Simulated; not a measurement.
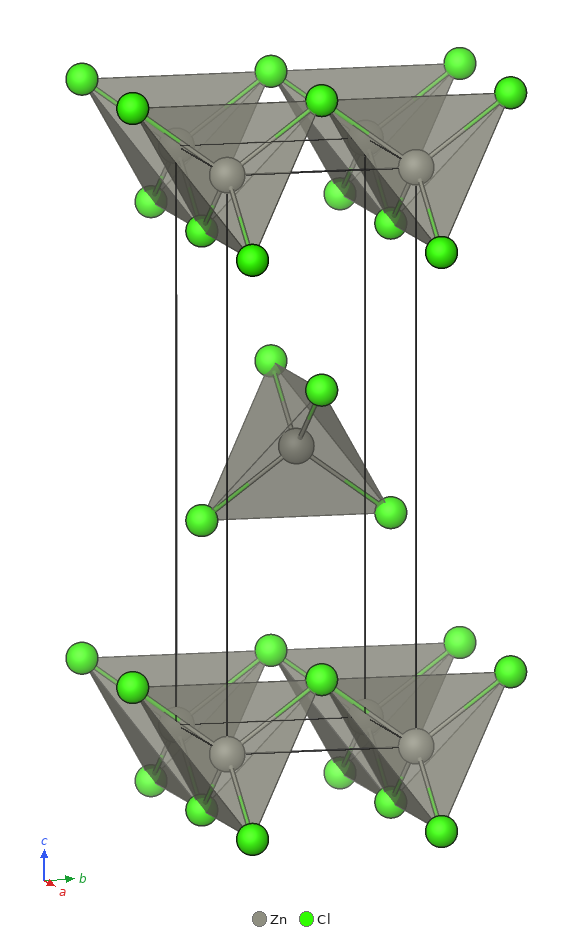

This polyhedral model is shown slightly off an axis. The box is the conventional unit cell; atoms on or close to its faces, edges and corners are drawn wherever they repeat. A few atoms beyond the faces are included. Cell: a = 3.68 Å, b = 3.68 Å, c = 11.04 Å, α = 90.00°, β = 90.00°, γ = 90.00°.

Starting structure: a structure as deposited in the Crystallography Open Database. Earlier steps of the study may have refined or changed the cell and positions. It was the input of a calculation with the program.

> Give a description of the structure.

The material is ZnCl$_{2}$. The lattice is primitive tetragonal and the space group P4_2/nmc (No. 137). Cell content 2 Zn, 4 Cl; Z = 2. The polyhedra are ZnCl4 tetrahedra; they share corners. Zn is linked to four Cl in a tetrahedral arrangement at about 2.3 Å. About every Cl there are two Zn in a bent arrangement at about 2.3 Å. The contacts within bonding distance build ZnCl2 layers parallel to (001).

Computational set-up: DFT r2SCAN, scalar-relativistic, plane waves, PAW, an energy cutoff of 500 eV, k-points on a 6×6×2 grid, Gaussian smearing of 0.02 eV, no spin polarisation.

> Is the electronic structure metallic or gapped?

An insulator at this level, with a gap of 4.51 eV, direct.

> Give the Bader charge of each element.

Zn +1.18 e; Cl -0.59 e.

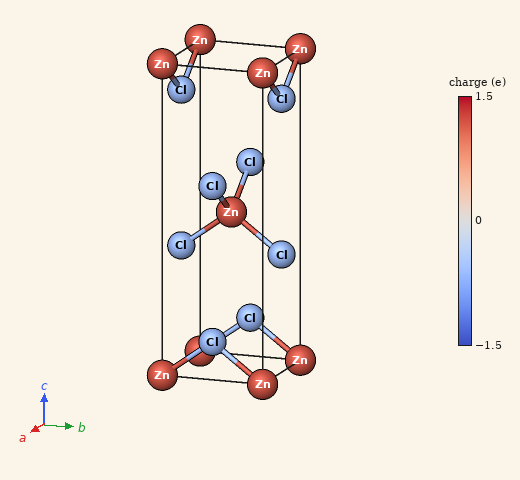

The atoms coloured by those charges. The run's cell of 6 atoms is drawn.

> Do the forces and the stress vanish for this geometry?

Yes. All forces vanish to within 0.01 eV/Å. The pressure is 0.0 GPa, close to zero.

Time and hardware: the r2SCAN single point behind this (6 atoms in its input) needed 2.1 min (wall time) on one thread of Arm Neoverse V1. The command was `dft run input.yaml --threads 1 --pin off --max-ram 2560MiB --backend cpu --events-out ev --progress --plain --runs-dir out`. The host was shared with other jobs. The program was a development build.
